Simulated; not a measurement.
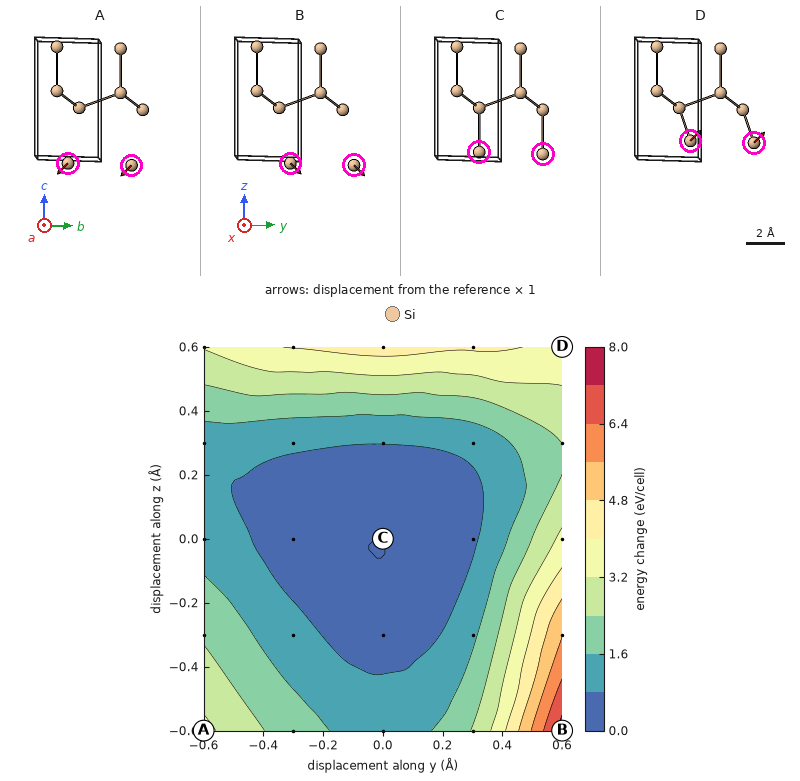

A crystal of Si (P6_3/mmc): a Si atom (one in each cell of 4 atoms) is moved over the plane of the Cartesian directions y and z, all else fixed. The map is interpolated between the computed points (dots). The lettered frames are marked on it. The picture is a ball-and-stick view of the cell of the calculation, repeated 1 × 2 × 1 with one cell outlined, seen nearly along the normal of the scanned plane. The ringed atoms are those of the scanned coordinates. Red arrows: displacements from the reference.

Theory: DFT LDA, scalar-relativistic, plane waves, PAW. Set-up: plane-wave cutoff 420 eV; k-point mesh 12 × 12 × 6; occupations gaussian; smearing width 0.03 eV; no spin polarisation. Energies (free energies at the smearing named) are counted from the cell as listed in its source, which wasn't relaxed.

Describe the energy landscape.

In pairs of (displacement along y (Å); displacement along z (Å)): the lowest computed point lies at (0.00, 0.00) (0.00 eV/cell), the highest at (0.60, −0.60) (7.53 eV/cell). The band gap on the mesh, 0.31 eV in the reference, closes at 24 of the 25 computed points. The frames lie at A (−0.60, −0.60): 3.39 eV/cell, B (0.60, −0.60): 7.53 eV/cell, C (0.00, 0.00): 0.00 eV/cell, D (0.60, 0.60): 3.80 eV/cell.

The computed points:

Rows: displacement along y (Å); columns: displacement along z (Å); values in eV/cell.

|  | −0.60 | −0.30 | 0.00 | 0.30 | 0.60 |
| --- | --- | --- | --- | --- | --- |
| −0.60 | 3.39 | 2.30 | 1.28 | 1.23 | 3.25 |
| −0.30 | 2.02 | 1.09 | 0.44 | 0.98 | 4.04 |
| 0.00 | 1.31 | 0.47 | 0.00 | 0.83 | 4.36 |
| 0.30 | 2.46 | 1.45 | 0.69 | 1.13 | 4.11 |
| 0.60 | 7.53 | 5.57 | 3.40 | 2.41 | 3.80 |

Timing: 25 of the runs behind this (LDA single point; inputs of 4 atoms) needed 4.4 to 29 s of wall time each (median 18 s), on one thread of Intel Xeon Platinum 8488C (Sapphire Rapids). Launch command: `dft run input.yaml --threads 1 --pin off --max-ram 2560MiB --backend cpu --events-out ev --progress --plain --runs-dir out`. The hosts were shared, and the program was a development build.
